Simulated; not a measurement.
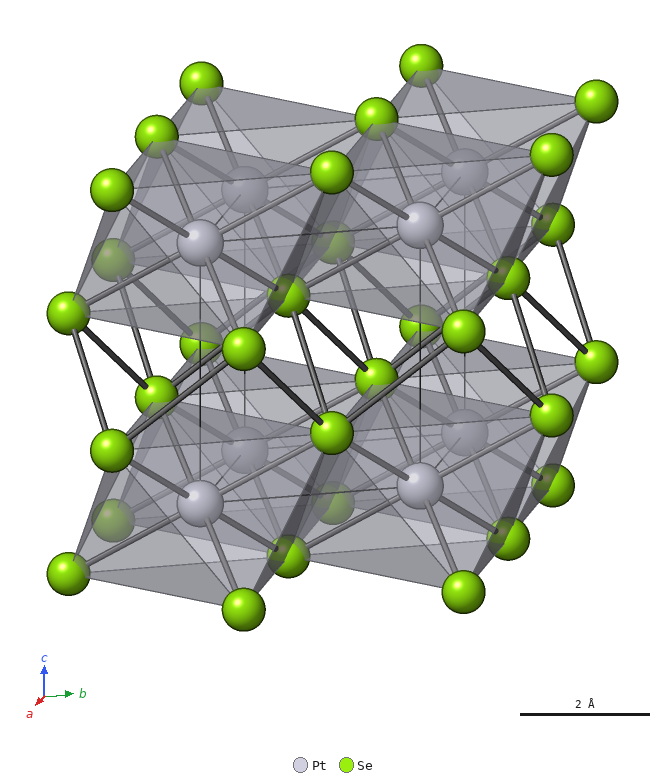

*The structure (polyhedral view of the cell of the calculation, seen slightly off an axis; polyhedra are completed across the faces of the cell).*

**PtSe₂: phonon calculation**

The run: phonon calculation of PtSe₂ (P-3m1, 3 atoms in the cell). Method and program: DFT PBEsol, scalar-relativistic, plane waves, PAW, no spin polarisation.

The structure derives from an entry of the Crystallography Open Database. It belongs to a series of runs on one base structure; here: zone-centre phonons at 30 GPa.

## Output
```
Engine: dft, aarch64-unknown-linux-gnu
Pseudopotentials: kind: paw
Pseudopotential: Pt, paw, valence charge 18, recommended cutoff 420 eV (normal), Pt.paw
Pseudopotential: Se, paw, valence charge 16, recommended cutoff 420 eV (normal), Se.paw
Functional definition: PBEsol
  exchange = pbesol_x
  correlation = pbesol_c
Crystal: 3 atoms, lattice volume = 47.555 Å³
Basis set: ecut = 420 eV, 925 PW (Γ), exchange–correlation on 50×50×60 points (8 copies of the dense FFT grid, shifted against one another)
Bands: 30, of which v1, the nominal top of the filled ones, is band 25 counted from 1 (24 counted from 0)
Symmetry: 12 space group operations
k-points: 320 of 1152 (irreducible under 2 space group operations, time reversal used)
Non-local potential: Pt, projectors of the file, l = 0: 3, l = 1: 2, l = 2: 2, l = 3: 1
Non-local potential: Se, projectors of the file, l = 0: 2, l = 1: 2, l = 2: 3, l = 3: 1
PAW form: soft (Blöchl's): semilocal exchange-correlation on the pseudo side does not see the compensation charge
PAW frozen core: Pt, regenerated for the run's functional, and the local potential with it (the file was generated under x = pbe(κ = 0.804, μ = 0.2195149727645171), c = pbe(β = 0.06672455060314922))
PAW frozen core: Se, regenerated for the run's functional, and the local potential with it (the file was generated under x = pbe(κ = 0.804, μ = 0.2195149727645171), c = pbe(β = 0.06672455060314922))
PAW one-centre angular grid: Pt, 590 points (default); XC on 64 Gauss nodes
PAW one-centre angular grid: Se, 590 points (default); XC on 64 Gauss nodes
Initial density: superposition of atomic densities (neutral atoms: chi_scale 0, normalization atom), corrected by the library's trained network
Initial wavefunctions: pseudopotential atomic-orbital guess
Functional: x = pbesol(κ = 0.804, μ = 0.12345679012345678), c = pbesol(β = 0.046)
SCF iter   1: F=—  HF=-23232.671199 eV  |F-HF|=—  |Δ(HF+E_count)|=         —  Δρ=6.34e-3  dr2=2.10e-2  ethr=1.77e-3  ⟨swp⟩=5.1  Hψ=36532  notcnv=0
preconditioner: auto → Kerker (q_TF=auto, 2.751 Å⁻¹)  [metal: Δε(μ)=0.027 eV  Ē_g=11.247 eV  σ=0.150 eV  W_gap=0.05  n_scr=20 (ndim 8)  ℏωp=25.3 eV  f_vac=0.000  D(μ)=0.54/eV (n_scr^D=0)]
SCF iter   2: F=—  HF=-23232.667134 eV  |F-HF|=—  |Δ(HF+E_count)|=   4.06e-3  Δρ=2.50e-3  dr2=2.60e-3  ethr=4.20e-5  ⟨swp⟩=2.4  Hψ=16125  notcnv=0
SCF iter   3: F=—  HF=-23232.666623 eV  |F-HF|=—  |Δ(HF+E_count)|=   5.11e-4  Δρ=1.08e-3  dr2=5.17e-4  ethr=5.20e-6  ⟨swp⟩=2.6  Hψ=12936  notcnv=0
SCF iter   4: F=—  HF=-23232.666546 eV  |F-HF|=—  |Δ(HF+E_count)|=   7.69e-5  Δρ=1.99e-4  dr2=1.87e-5  ethr=1.03e-6  ⟨swp⟩=2.2  Hψ=13653  notcnv=0
SCF iter   5: F=—  HF=-23232.666547 eV  |F-HF|=—  |Δ(HF+E_count)|=   1.34e-6  Δρ=5.99e-5  dr2=1.63e-6  ethr=3.75e-8  ⟨swp⟩=2.0  Hψ=16349  notcnv=0
SCF iter   6: F=—  HF=-23232.666546 eV  |F-HF|=—  |Δ(HF+E_count)|=   1.06e-6  Δρ=2.72e-5  dr2=2.59e-7  ethr=3.27e-9  ⟨swp⟩=2.0  Hψ=16347  notcnv=0
SCF iter   7: F=—  HF=-23232.666546 eV  |F-HF|=—  |Δ(HF+E_count)|=   9.30e-8  Δρ=7.25e-6  dr2=1.84e-8  ethr=5.17e-10  ⟨swp⟩=2.4  Hψ=15117  notcnv=0
SCF iter   8: F=—  HF=-23232.666546 eV  |F-HF|=—  |Δ(HF+E_count)|=   4.21e-9  Δρ=1.50e-6  dr2=9.36e-10  ethr=3.67e-11  ⟨swp⟩=2.3  Hψ=14341  notcnv=0
SCF iter   9: F=—  HF=-23232.666546 eV  |F-HF|=—  |Δ(HF+E_count)|=  1.16e-10  Δρ=2.59e-7  dr2=3.78e-11  ethr=1.87e-12  ⟨swp⟩=2.0  Hψ=12155  notcnv=0
SCF iter  10: F=-23232.666546 eV  HF=-23232.666546 eV  |F-HF|=3.64e-12  |Δ(HF+E_count)|=  1.09e-11  Δρ=8.11e-8  dr2=5.66e-12  ethr=1.00e-12  ⟨swp⟩=5.3  Hψ=42788  notcnv=0
SCF 1 converged in 10 iterations: F = -23232.666546 eV  dr2 = 5.66e-12
  greatest PAW one-centre occupation: 1.000 electrons in one spin orbital (limit 2), on the Pt atom at site 0 (counted from 0), in its partial waves of l = 0
```

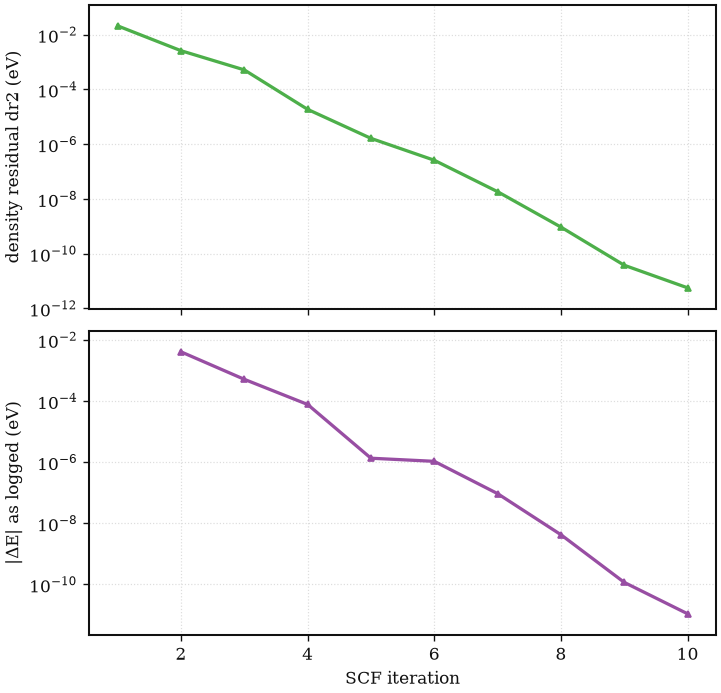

*Convergence of the self-consistent field: density residual dr2 and size of the energy change against the SCF iteration.*

The residual falls at every step.

```
DFPT response loops at Γ: preconditioner auto → Kerker (q_TF=auto, 2.751 Å⁻¹) (partly filled bands, converged f_vac=0.000); β = 1.00, the filter's whole step (`scf.mixing.beta` (0.50) is not read by the response loops under this deck's `scf.mixing.preconditioner`; to damp them name `kerker` or `kerker_dos`, under which they read `scf.mixing.beta`, and type it under 1.00, their step now; both keys bind the ground state too); Broyden in place of MSR1
SCF converged after 10 iterations
Free energy (F): -23232.666546 eV
Harris-Foulkes:  -23232.666546 eV  (|F-HF|=3.64e-12)
Internal energy: -23232.622598 eV  (E = F + TS)
E sigma→0 (E₀):  -23232.644572 eV
Entropy (-TS):   -0.043948 eV (-14.649 meV/atom)
Fermi energy:    18.312666 eV
--- Per-component energies (eV) ---
  E_band       = -730.569447
  E_kinetic    = 888.599556
  E_local      = -5487.463751  (includes V_loc(G=0)·N_el)
  E_nonlocal   = -979.704181
  E_hartree    = 2607.476567
  E_xc         = -473.545359
  E_vxc        = -507.290011  (∫ρ·V_xc dr)
  E_paw        = -13054.376123  (= ΣΔE_a)
  E_vpaw       = 140.336703  (= ΣTr[D̂ρ^β])
  E_aug_tail   = -0.000960  (compensation charges beyond the density's cutoff)
  E_ewald      = -6735.912230
  E_core_change = 2.303882  (= ΣΔE_core)
  E_smearing   = -0.043948  (= −TS)
  E_closure    = -0.000000  (closes the sum)
  Σ components = -23232.666546   (vs F -23232.666546, Δ=0.00e0)
--- Band table (eV; the first three rows and the last of 320) ---
  k-point 0: bands = ["-81.3675", "-35.6368", "-35.6368", "-35.5312", "-30.6210", "-30.6210", "-30.6055", "-30.6055", "-30.5976", "-30.5976", "-30.5976", "-30.5878", "-30.5835", "-30.5835", "0.6554", "6.1311", "9.8515", "10.9219", "10.9219", "13.9478", "13.9478", "15.6277", "17.2025", "17.2025", "18.6483", "18.6483", "19.0990", "21.3707", "23.7171", "25.4706"]
  k-point 1: bands = ["-81.3675", "-35.6368", "-35.6368", "-35.5314", "-30.6202", "-30.6202", "-30.6060", "-30.6060", "-30.5977", "-30.5971", "-30.5971", "-30.5877", "-30.5844", "-30.5844", "0.7756", "5.6393", "10.3738", "10.9636", "10.9636", "13.9036", "13.9036", "15.6225", "16.8331", "16.8331", "18.8607", "19.1186", "19.1186", "21.2535", "24.3208", "25.5002"]
  k-point 2: bands = ["-81.3675", "-35.6368", "-35.6368", "-35.5318", "-30.6180", "-30.6180", "-30.6071", "-30.6071", "-30.5980", "-30.5960", "-30.5960", "-30.5874", "-30.5865", "-30.5865", "1.1305", "4.6349", "11.0687", "11.0687", "11.4669", "13.8144", "13.8144", "15.5988", "16.2182", "16.2182", "17.9632", "20.0429", "20.0429", "21.8294", "25.2975", "25.4522"]
  k-point 319: bands = ["-81.3671", "-35.6494", "-35.6439", "-35.5314", "-30.6161", "-30.6124", "-30.6053", "-30.6030", "-30.6001", "-30.5974", "-30.5942", "-30.5935", "-30.5893", "-30.5888", "3.2557", "4.0856", "9.8180", "10.1195", "11.9162", "12.7048", "13.6777", "14.5898", "14.9447", "15.1156", "15.9343", "20.9508", "21.7357", "24.0862", "25.4795", "26.7223"]
--- Phonons (Γ-DFPT): 4 representative perturbations + reference, on 320 of 1152 k-points (Σ response iterations 12) ---
  k mesh reduced under 2 symmetry operations, with k and −k counted as one. Each operation leaves every solved perturbation unchanged. A smaller set is not used because it would not reduce the number of displacements times k-points to solve
  ASR residual: 9.190e-4 → 0.000e0 eV/Å²; symmetrization residual: 1.738e-5 eV/Å²
  ASR residual per site (eV/Å²): 9.19e-4 1.23e-4 1.23e-4
  Γ frequencies (cm⁻¹): 0.00 0.00 0.00 196.34 196.34 248.35 265.43 265.43 274.44
  non-analytic LO–TO correction: not included (Born effective charges unavailable; polar crystals: no LO–TO splitting at Γ)
```

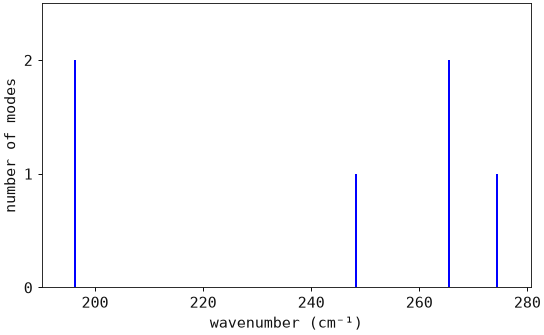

*Optical phonons at the zone centre (no LO–TO term); neighbouring modes closer than 3 cm⁻¹ are counted in one stick.*

6 modes from 196 to 274 cm⁻¹, none imaginary.

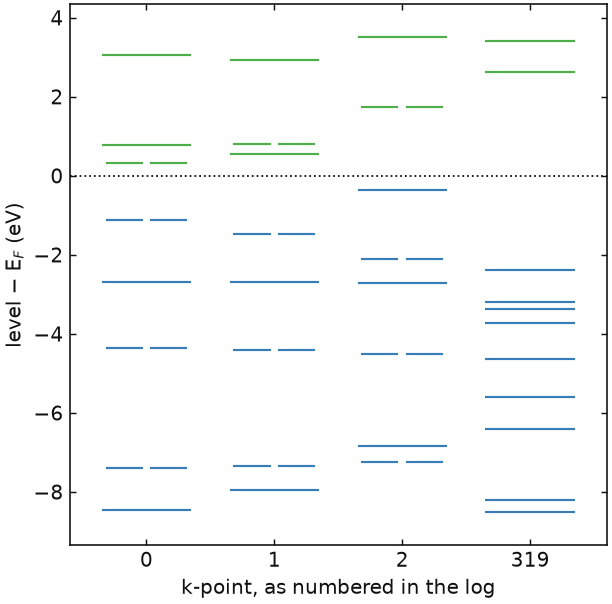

*Kohn–Sham levels near the Fermi level (dotted) at the few k-points that the log prints; levels within 0.02 eV of each other stand side by side.*

The system is metallic on the full mesh.

The run was set up as follows.

## Input file
```yaml
crystal:
  lattice:
    - [3.6239728853, 0.0, 0.0]
    - [-1.8119864426, 3.1384525813, 0.0]
    - [0.0, 0.0, 4.1811264961]
  atoms:
    - { symbol: Pt, position: [0.0, 0.0, 0.0] }
    - { symbol: Se, position: [0.3333333333, 0.6666666667, 0.2933516173] }
    - { symbol: Se, position: [0.6666666667, 0.3333333333, 0.7066483827] }
basis:
  ecutwfc: 420
kpoints:
  mp_grid: { grid: [12, 12, 8] }
hamiltonian:
  xc: pbesol
scf:
  occupations: { method: fermi_dirac, width: 0.15 }
output:
  eigenvalues: true
phonons:
  method: dfpt
  eigenvectors: true
```

Command:
```bash
dft run input.yaml --threads 1 --pin off --max-ram 3072MiB --backend cpu --events-out ev --progress --plain --runs-dir out
```

## Key numbers

| quantity | value |
| --- | --- |
| outcome | converged |
| space group (tolerance 0.01 Å) | P-3m1 (164) |
| electrons treated | 50 |
| free energy | −23232.6665 eV |
| Fermi energy | 18.313 eV |
| gap on the k-point mesh | none (metallic) |
| hardware | 1 thread of Arm Neoverse V2, 112 GiB of memory available, shared host |
| wall time | 3.7 min |
| peak memory | 1.6 GiB |

## Remarks

Results are sensitive to the k-point mesh. Spin–orbit coupling is left out, which matters for Pt.
